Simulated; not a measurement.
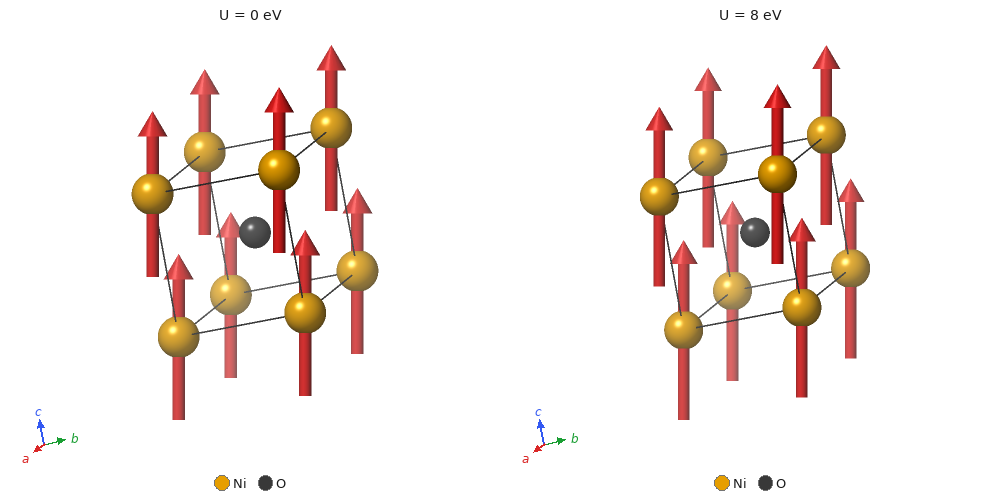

NiO, rock salt (NaCl type), space group Fm-3m (No. 225), a = 4.172 Å, b = 4.172 Å, c = 4.172 Å, α = 90.00°, β = 90.00°, γ = 90.00°. The run's cell of 2 atoms at the smallest and the largest U, with site moments above 0.25 μB as arrows (red up, blue down). The cell is a structure as deposited in the Crystallography Open Database.

One fixed geometry was run with a growing Hubbard U on Ni d. Alike in all runs: unnamed code; functional PBEsol; potentials built-in PAW; cutoff 420 eV; k mesh 11 × 11 × 11 on the run's cell of 2 atoms; occupations fermi-dirac, width 0.05 eV; collinear spin, ferromagnetic start; no spin-orbit coupling.

```tsv
U (eV)	gap (eV)	mean size of the moment on Ni (μB)	pressure (GPa)
0	metal	1.15	-7.4
1	?	?	?
2	0.10	1.61	0.4
3	0.57	1.64	1.3
4	1.03	1.66	2.2
5	1.48	1.69	3.1
6	1.93	1.71	4.1
8	2.36	1.74	6.2
```

### Fill in the row that is left out.

At U = 1 eV the run gave no gap, 1.54 μB on Ni and a pressure of -1.4 GPa. A straight line between the neighbouring rows gives 1.38 μB, so the trend isn't linear here.

### Where does the gap open?

Between U = 1 and 2 eV; it reaches 2.36 eV at U = 8 eV.

Total energies at different U can't be compared. Each run keeps the state that it reached from its start, which need not be the lowest. Gaps are the least found on the k-mesh, which misses some points of high symmetry; where the band edges lie there, the true gap is smaller, at times by an eV.

Caveat: a cell with one magnetic atom can't hold antiferromagnetic order, which such compounds often take; gaps of a few tenths of an eV or less are fragile: at this level of theory the bands may already be inverted off the mesh, while measured gaps, where the compound is known, are often wider than semilocal functionals give.

Run times: 8 timed runs behind this (inputs of 2 atoms) took 5.3 to 9.2 s of wall time each (median 6.7 s), on 2 threads of Intel Xeon Platinum 8259CL (Skylake/Cascade Lake). Launch command: `dft run input.yaml --threads 2 --pin off --max-ram 5632MiB --backend cpu --events-out ev --progress --plain --runs-dir out`. The hosts were shared, so the times are rough. The program was a development build.
